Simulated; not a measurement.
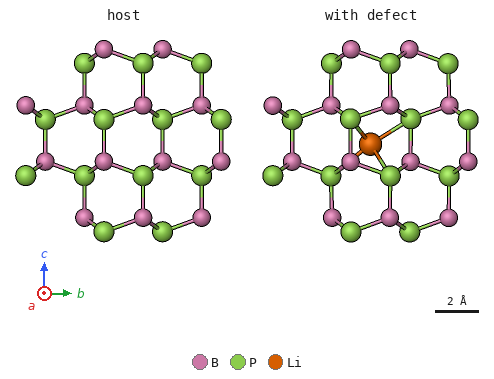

Left: perfect BP. Right: the same region with one point defect, after relaxing the atoms in a supercell of 36 sites. Style: ball-and-stick. Shown: the atoms within 5.4 Å of one point, in a slice 3.4 Å thick across the line of sight, along the a axis.

Theory: DFT PBE, scalar-relativistic, plane waves, PAW. Settings: plane-wave cutoff 420 eV; k-point mesh 2 × 2 × 2; occupations gaussian; smearing width 0.01 eV; mesh shifted by (0.5, 0.5, 0.5); no spin polarisation. The cell is small and the k-mesh coarse, so the numbers are rough. A uniform background neutralises the charged cell. The axes drawn are those of the host's conventional cell.

**Which defect is it?**

An extra lithium atom is put between the host's atoms (an interstitial).

The charge state of the cell is +1.

**How does the lattice respond?**

The Li atom starts with 3 B at 2.05 Å, 6 P at 2.15 to 2.41 Å around its place and ends with 3 B at 2.07 Å, 6 P at 2.25 to 2.40 Å. Of the host's atoms, a phosphorus atom moves furthest from its site, by 0.07 Å.

Wall time of the runs, where recorded: PBE single point (36 atoms), 3.5 s; PBE relaxation (37 atoms), 48 s. They ran on 4 threads of Arm Neoverse V1. The times give a sense of scale, and aren't a controlled comparison. The machines were shared, so the times are rough. The program was a development build.
